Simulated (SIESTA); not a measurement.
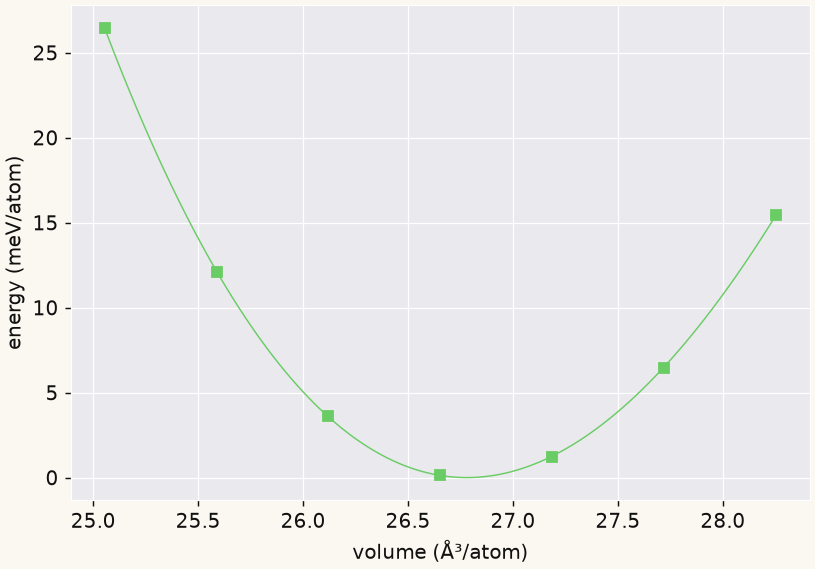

The plot gives the computed energy against volume.

How it was computed, with SIESTA 5.4.2: DFT in numerical atomic orbitals with pseudopotentials, no spin polarisation; energies at scaled volumes of the given cell, shape and fractions fixed, counted from the fit's minimum, third-order Birch-Murnaghan fit. Level: PBEsol.

### For which of these solids was it computed?
A. Sb, P6_3/mmc (No. 194)
B. ZrS, Fm-3m (No. 225)
C. Ge, Fd-3m (No. 227)

A, Sb: energy from 0.18 meV/atom to 26.48 meV/atom, V0 26.78 Å³/atom, B0 67.4 GPa. The others give: ZrS, energy from 0.60 meV/atom to 60.46 meV/atom, V0 17.51 Å³/atom, B0 145 GPa; Ge, energy from 0.02 meV/atom to 38.36 meV/atom, V0 23.19 Å³/atom, B0 67.2 GPa.

For Sb, limits of the calculation: mulliken charges of long orbitals; the atomic fractions, and in a volume scan the shape, are frozen while scaling, which makes layered, chain and framework solids too stiff.

For ZrS, limits of the calculation: mulliken charges of long orbitals.

Time and hardware: 3 timed runs behind this (PBEsol equation of state; inputs of 2 atoms) took 2.1 to 14 min of wall time each, on one thread of AMD EPYC 7571 or Intel Xeon 6975P-C (Granite Rapids). The hosts were shared with other jobs, which can slow a run.
